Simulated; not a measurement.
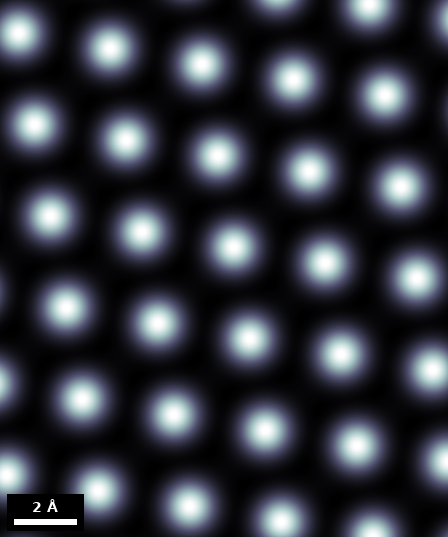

HAADF-like image of HoN. The image is simulated as a sum over atoms of Z^1.8, blurred by a 1.16 Å probe (no channelling). The probe carries 15 % of its weight in a tail 2.5 times as wide. The display is stretched by a gamma of 0.8; percentages refer to the linear signal.

Give the net of the columns and its spacings.

The pattern repeats on a centred rectangular net of 3.4 × 4.9 Å.

What is the plane group of the image?

c2mm: perpendicular mirror lines on a centred net, with further twofold points between them.

The crystal is HoN (Fm-3m, No. 225) seen along [110]. Structure: the input geometry of a calculation.

Time and hardware: the calculation behind this (2 atoms in its input) needed 2.4 s of wall time on 2 threads (processor not recorded). The program was a development build.
